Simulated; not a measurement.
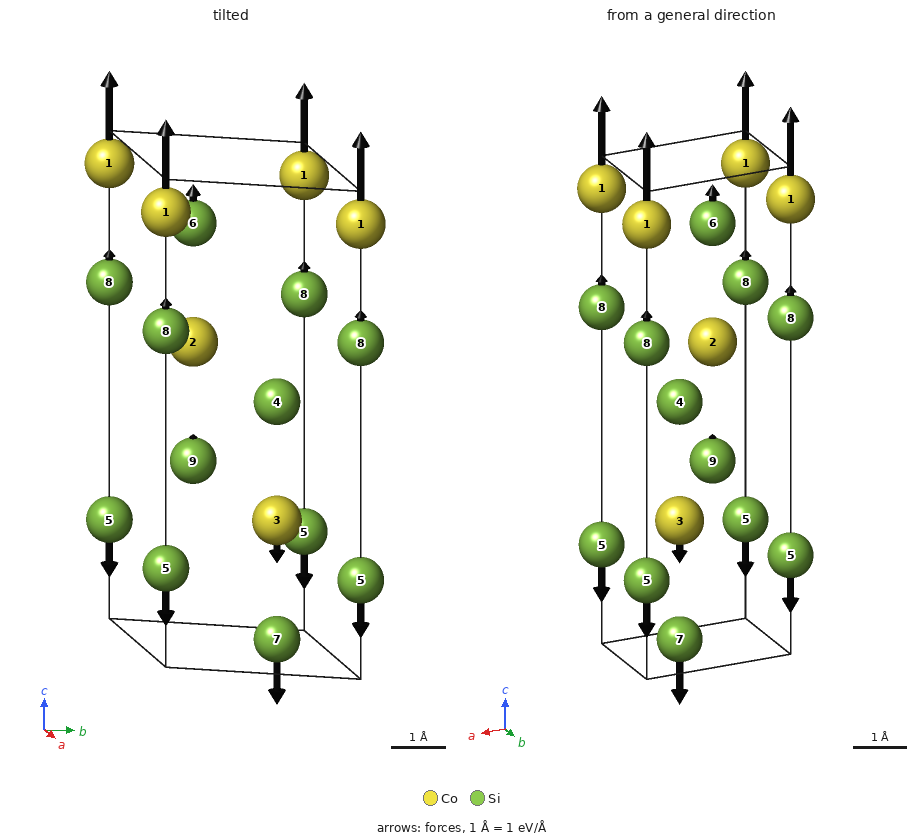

The figure gives a spheres-only picture of the atoms, viewed slightly off an axis and from a general direction. The wireframe shows the simulation cell. The arrows are the computed forces on the atoms.

System: CoSi2. Setup: unnamed code, DFT PBEsol, scalar-relativistic, plane waves, PAW; plane waves up to 420 eV, a 14×14×5 mesh of k-points, Gaussian smearing of 0.15 eV, no spin polarisation (a spin-restricted run, not always the ground state).

Are the atoms in equilibrium?

No. The atoms still feel forces of up to about 1.4 eV/Å, far above a usual threshold of 0.01 to 0.03 eV/Å.

Which atom is pushed hardest?

Co1, about 1.4 eV/Å.

Provenance: a structure as deposited in the Crystallography Open Database. The cell was then strained or its atoms displaced on purpose. A calculation with the program used it as input.

Cost: the PBEsol single point behind this (9 atoms in its input) took 40 s of wall time on 2 threads of Arm Neoverse V1, with a peak memory of 0.65 GiB. The host was shared, so the time is rough. The program was a development build.
